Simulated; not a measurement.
A series of calculations on ZnPt

### Vibrations

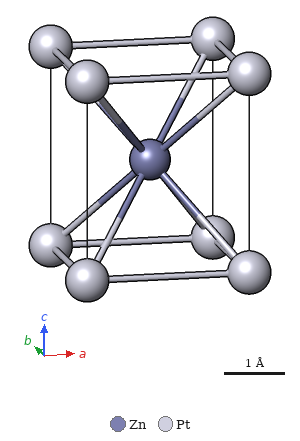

Phonons of solid ZnPt, space group P4/mmm (No. 123), at the zone centre. The picture is a ball-and-stick view of the cell of the calculation, seen slightly off an axis.

The calculation used DFT LDA, scalar-relativistic, plane waves, PAW.

Input file:
```yaml
crystal:
  lattice:
    - [2.810213172, 0.0, 0.0]
    - [0.0, 2.810213172, 0.0]
    - [0.0, 0.0, 3.443116005]
  atoms:
    - { symbol: Zn, position: [0.5, 0.5, 0.5] }
    - { symbol: Pt, position: [0.0, 0.0, 0.0] }
basis:
  ecutwfc: 420
kpoints:
  mp_grid: { grid: [16, 16, 12] }
hamiltonian:
  xc: lda
scf:
  occupations: { method: fermi_dirac, width: 0.15 }
output:
  eigenvalues: true
phonons:
  method: dfpt
  eigenvectors: true
```

Launched with:
```bash
dft run input.yaml --threads 1 --pin off --max-ram 3072MiB --backend cpu --events-out ev --progress --plain --runs-dir out
```

The frequencies depend somewhat on the k-mesh and the smearing.

### Give the spectrum at this point.

The calculation's cell holds 2 atoms, so there are 3 optical modes, in 2 levels. The optical modes span E_u + A₂u. No level is unstable.

| level | symmetry | frequency (cm⁻¹) | activity |
| --- | --- | --- | --- |
| 1 | E_u | 163 | infrared-active |
| 2 | A₂u | 212 | infrared-active |

In this calculation the crystal has no gap, so free carriers would screen its infrared response.

The modes drawn as arrows (one member of each degenerate set):

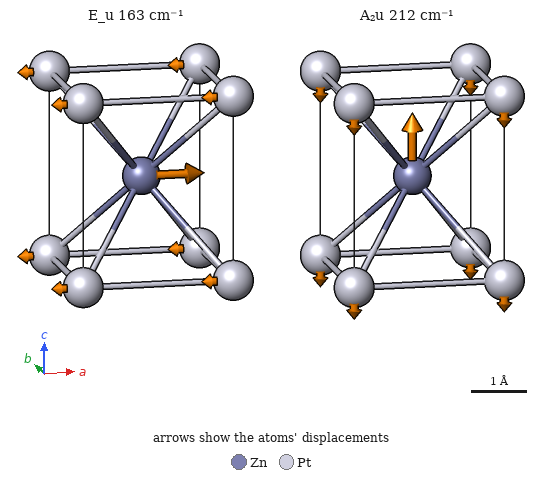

### Vibrations

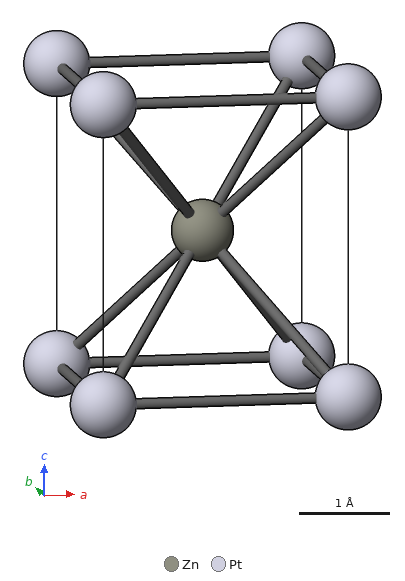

Phonons of crystalline ZnPt at 0.98 times its rest volume, at the zone centre. A ball-and-stick model of the cell of the calculation, seen slightly off an axis.

Method: DFT LDA, scalar-relativistic, plane waves, PAW.

The input:
```yaml
crystal:
  lattice:
    - [2.7943580845, 0.0, 0.0]
    - [0.0, 2.7943580845, 0.0]
    - [0.0, 0.0, 3.412653104]
  atoms:
    - { symbol: Zn, position: [0.5, 0.5, 0.5] }
    - { symbol: Pt, position: [0.0, 0.0, 0.0] }
basis:
  ecutwfc: 420
kpoints:
  mp_grid: { grid: [16, 16, 12] }
hamiltonian:
  xc: lda
scf:
  occupations: { method: fermi_dirac, width: 0.15 }
output:
  eigenvalues: true
phonons:
  method: dfpt
  eigenvectors: true
```

Run as
```bash
dft run input.yaml --threads 1 --pin off --max-ram 3072MiB --backend cpu --events-out ev --progress --plain --runs-dir out
```

The frequencies depend somewhat on the k-mesh and the smearing.

### Give the spectrum at this point.

The calculation's cell holds 2 atoms, so there are 3 optical modes, in 2 levels. The optical modes span E_u + A₂u. No level is unstable.

```tsv
level	symmetry	frequency (cm⁻¹)	activity
1	E_u	173	infrared-active
2	A₂u	223	infrared-active
```

In this calculation the crystal has no gap, so free carriers would screen its infrared response.

The modes drawn as arrows (one member of each degenerate set):

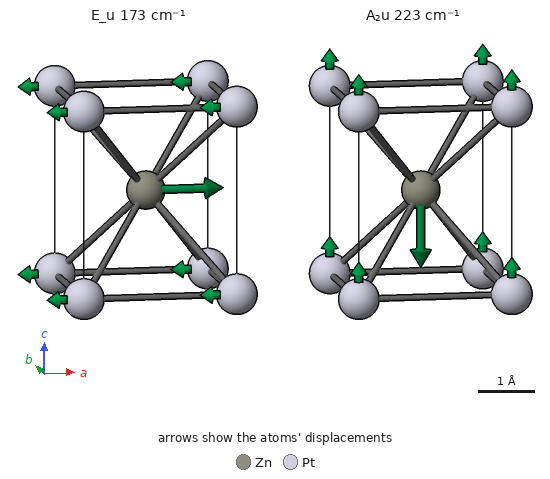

### Softest mode

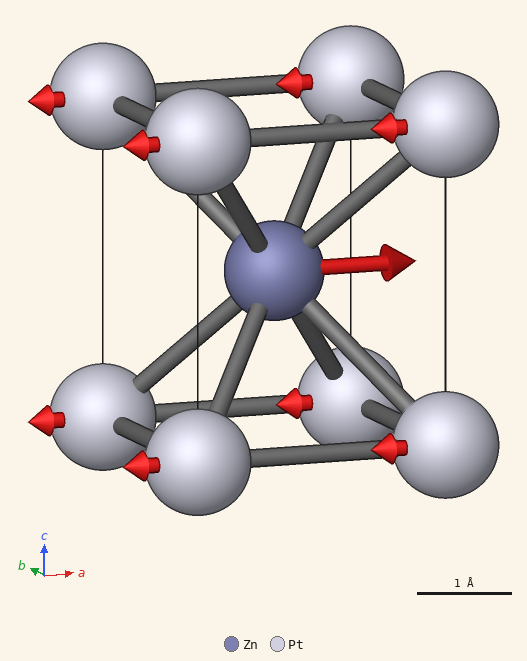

The lowest optical mode of crystalline ZnPt at 1.02 times its rest volume, space group P4/mmm (No. 123), at the zone centre. The red arrows are the displacements of the atoms (eigenvector over the root of the mass), of arbitrary overall length and sign. Style: ball-and-stick. Shown: the cell of the calculation, slightly off an axis.

Method: DFT LDA, scalar-relativistic, plane waves, PAW. (plane-wave cutoff 420 eV; k-point mesh 16 × 16 × 12; occupations fermi dirac; smearing width 0.15 eV; no spin polarisation)

The frequencies depend somewhat on the k-mesh and the smearing.

Is the structure stable against all modes at this point?

Yes: this softest mode has a real frequency, and so have all others here. That speaks for this wave vector alone: the rest of the zone isn't judged here. This is the E_u mode (doubly degenerate; one member of the set is drawn) at 154 cm⁻¹, the lowest optical level, infrared-active by symmetry. The Zn sublattice moves against the Pt sublattice, along a; the kinetic energy is shared as Zn 75 %, Pt 25 %. In this calculation the crystal has no gap, so free carriers would screen its infrared response.

Timing: 3 timed runs behind this (LDA phonon) took 1.7 to 1.8 min of wall time each, on one thread of Arm Neoverse V1. The hosts were shared, so the times are rough. The program was a development build.
